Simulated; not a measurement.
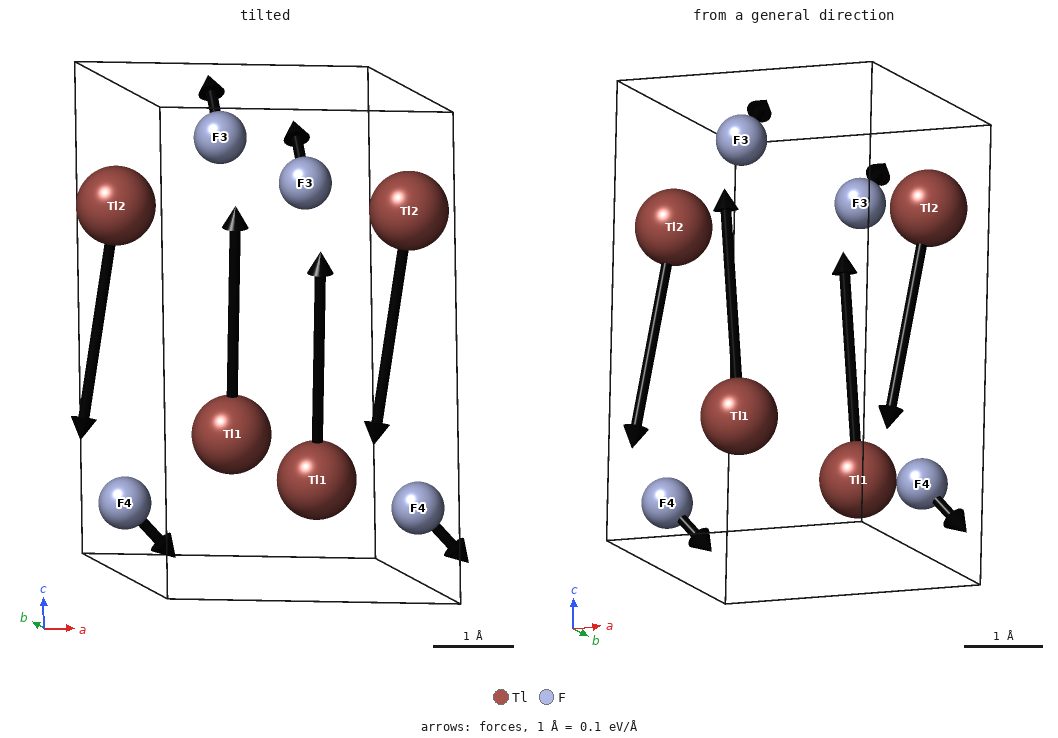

Shown here is a spheres-only view of the crystal, taken slightly off an axis and from a general direction. The frame is the simulation cell; atoms at its boundary are shown with their periodic copies. The arrows are the computed forces on the atoms.

System: TlF. Run with an electronic-structure code, DFT PBE, scalar-relativistic, plane waves, PAW and these settings: a kinetic-energy cutoff of 420 eV, k-grid 6×6×4, Gaussian smearing of 0.02 eV, no spin polarisation.

Question: Is the structure at a minimum of the energy?

Answer: No. The atoms still feel forces of up to about 0.25 eV/Å, far above a usual threshold of 0.01 to 0.03 eV/Å.

Question: Which atom is furthest from force balance?

Answer: Tl1 and Tl2, about 0.25 eV/Å.

Question: How large is the mean force on each element?

Answer: Mean magnitudes: about Tl 0.25 eV/Å, F 0.066 eV/Å.

Its origin is a structure as deposited in the Crystallography Open Database. The cell was then strained or its atoms displaced on purpose. It was run through an electronic-structure code as a DFT input.

Timing: the PBE single point behind this (4 atoms in its input) took 2.1 s of wall time on one thread (processor not recorded). The program was a development build.
